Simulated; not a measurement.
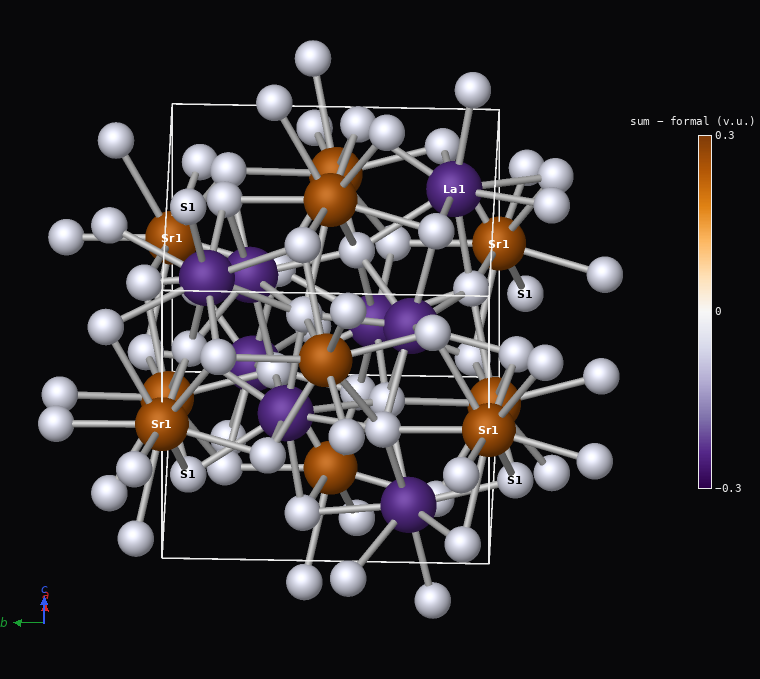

Atoms of SrLa2S4 in space group I-42d coloured by their computed bond-valence sum less the size of their formal valence (view from a free direction).

Bond valence s = exp((R0 − d)/b), R0 fitted to published crystal structures with b = 0.37 Å; R0 in Å: Sr2+–S 2.605; La3+–S 2.630.

The cell is taken from coordinates from a relaxation with DFT, PBE, plane waves, PAW.

```yaml
crystal:
  lattice:
    - [8.82580, 0.00000, 0.00000]
    - [0.00000, 8.82580, 0.00000]
    - [0.00000, 0.00000, 8.79229]
  atoms:
    - { symbol: Sr, position: [0.00000, 0.00000, 0.50000] }
    - { symbol: Sr, position: [0.50000, 0.00000, 0.25000] }
    - { symbol: La, position: [0.75000, 0.12938, 0.87500] }
    - { symbol: La, position: [0.37062, 0.25000, 0.62500] }
    - { symbol: La, position: [0.75000, 0.37062, 0.37500] }
    - { symbol: La, position: [0.12938, 0.25000, 0.12500] }
    - { symbol: S, position: [0.17426, 0.92514, 0.19273] }
    - { symbol: S, position: [0.07486, 0.32574, 0.44273] }
    - { symbol: S, position: [0.42514, 0.32574, 0.30727] }
    - { symbol: S, position: [0.32574, 0.92514, 0.55727] }
    - { symbol: S, position: [0.32574, 0.57486, 0.69273] }
    - { symbol: S, position: [0.07486, 0.17426, 0.80727] }
    - { symbol: S, position: [0.17426, 0.57486, 0.05727] }
    - { symbol: S, position: [0.42514, 0.17426, 0.94273] }
    - { symbol: Sr, position: [0.50000, 0.50000, 0.00000] }
    - { symbol: Sr, position: [0.00000, 0.50000, 0.75000] }
    - { symbol: La, position: [0.25000, 0.62938, 0.37500] }
    - { symbol: La, position: [0.87062, 0.75000, 0.12500] }
    - { symbol: La, position: [0.25000, 0.87062, 0.87500] }
    - { symbol: La, position: [0.62938, 0.75000, 0.62500] }
    - { symbol: S, position: [0.67426, 0.42514, 0.69273] }
    - { symbol: S, position: [0.57486, 0.82574, 0.94273] }
    - { symbol: S, position: [0.92514, 0.82574, 0.80727] }
    - { symbol: S, position: [0.82574, 0.42514, 0.05727] }
    - { symbol: S, position: [0.82574, 0.07486, 0.19273] }
    - { symbol: S, position: [0.57486, 0.67426, 0.30727] }
    - { symbol: S, position: [0.67426, 0.07486, 0.55727] }
    - { symbol: S, position: [0.92514, 0.67426, 0.44273] }
```

Site labels: Sr1 at 0.000, 0.000, 0.500; La1 at 0.750, 0.129, 0.875; S1 at 0.174, 0.925, 0.193.

### Give the sums of all sites.

```csv
site,"x, y, z",formal valence,bond-valence sum,difference
Sr1,"0.000, 0.000, 0.500",+2,2.25,0.25
La1,"0.750, 0.129, 0.875",+3,2.76,-0.24
S1,"0.174, 0.925, 0.193",−2,1.95,-0.05
```

### Is the structure strained by this measure?

The global instability index (root mean square of the differences over all atoms) is 0.16 v.u.: moderate strain, common in real structures. Cells relaxed with PBE tend to have slightly long bonds, which would lower such sums; a cell held at other lengths needn't follow.

Run time: the PBE relaxation behind this (14 atoms in its input) took 69 s of wall time on one NVIDIA H100 GPU, with 2 threads of AMD EPYC 7R13 (Zen 3). The host was shared, so the time is rough. The program was a development build.
